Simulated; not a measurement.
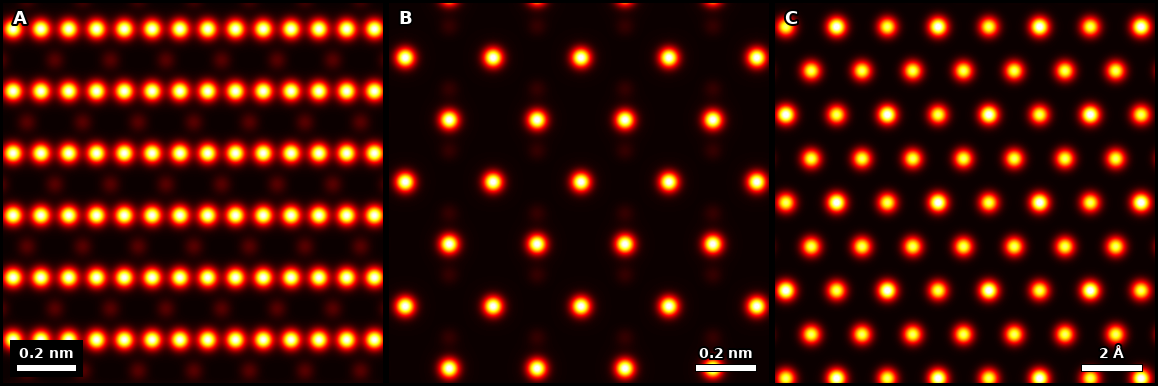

Three views of Cu$_{2}$O (Pn-3m, No. 224) along different zone axes. Simulated incoherent Z contrast: every atom adds Z^1.7 spread by a probe of 0.52 Å full width; channelling and multiple scattering are left out. The probe carries 15 % of its weight in a tail 2.5 times as wide. Atomic positions: the input geometry of an electronic-structure calculation (not necessarily at equilibrium).

```xyz
6
Lattice="4.2520 0.0000 0.0000 0.0000 4.2520 0.0000 0.0000 0.0000 4.2520" Properties=species:S:1:pos:R:3 pbc="T T T"
O     0.0000    0.0000    0.0000
O     2.1260    2.1260    2.1260
Cu    1.0630    1.0630    1.0630
Cu    1.0630    3.1890    3.1890
Cu    3.1890    3.1890    1.0630
Cu    3.1890    1.0630    3.1890
```

> Match the panels to the zone axes [110], [111] and [210].

A is [210]: projected cell 1.90 × 2.33 Å, 114°, plane group c2mm. B is [110]: projected cell 3.01 × 4.25 Å, 90°, plane group p2mm. C is [111]: projected cell 3.47 × 3.47 Å, 120°, plane group p6mm.

Timing: the run behind this (6 atoms in its input) took 4.7 s of wall time on 2 threads of Arm Neoverse V2, with a peak memory of 0.37 GiB. The host was shared with other jobs. The program was a development build.
